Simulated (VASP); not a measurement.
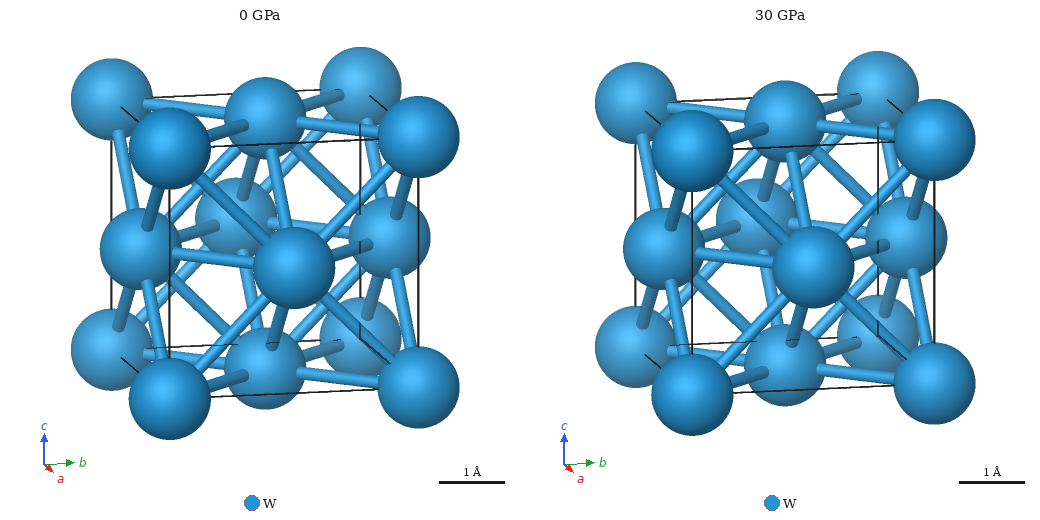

W, face-centred cubic (Cu type), space group Fm-3m (No. 225), relaxed (cell and atoms) under a series of hydrostatic pressures; the conventional cell is drawn at the lowest and the highest, to one scale (sticks follow a distance rule). The start was a structure as deposited in the Crystallography Open Database. This isn't the form of W at room conditions, which is bcc.

Alike in all runs: VASP 6.6.1; functional LDA; VASP's PAW LDA potentials, release 64 (W_sv); cutoff 600 eV; k mesh 11 × 11 × 11 on the run's cell of 1 atom; occupations fermi-dirac, width 0.05 eV; no spin polarisation; no spin-orbit coupling.

| pressure (GPa) | volume (Å³/atom) | a (Å) |
| --- | --- | --- |
| 0.1 | 15.809 | 3.984 |
| 2.0 | 15.716 | 3.976 |
| 5.0 | 15.574 | 3.964 |
| 10.0 | ? | ? |
| 20.1 | 14.942 | 3.910 |
| 29.9 | 14.584 | 3.878 |

**Fit a third-order Birch-Murnaghan equation to the rows given and use it to fill in the volume that is left out.**

The fit gives V0 = 15.81 Å³/atom, B0 = 320 GPa and B0′ = 3.7, which puts the volume at 10.0 GPa at 15.35 Å³/atom. The run gave volume 15.350 Å³/atom; a 3.945 Å.

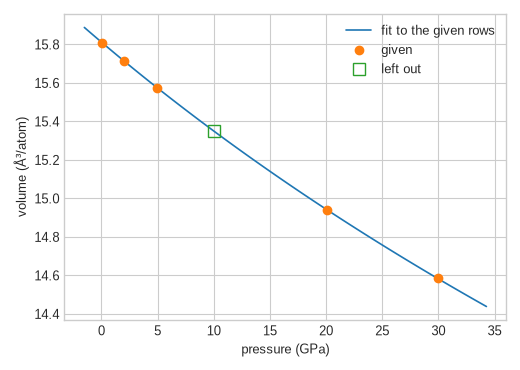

Volume against pressure, with the fit. The structure was kept in its own symmetry, so a change to another phase within this range wouldn't be seen.

Caveat: spin-orbit coupling is left out, which matters for W, if less for volumes and forces than for levels.

Timing: 6 timed runs behind this (LDA cell relaxation) needed 22 to 42 s of wall time each (median 24 s), on one MPI rank of Intel Xeon Platinum 8488C (Sapphire Rapids). Launch command: `mpirun -np 1 vasp_std > vasp.out`. The hosts were shared with other jobs.
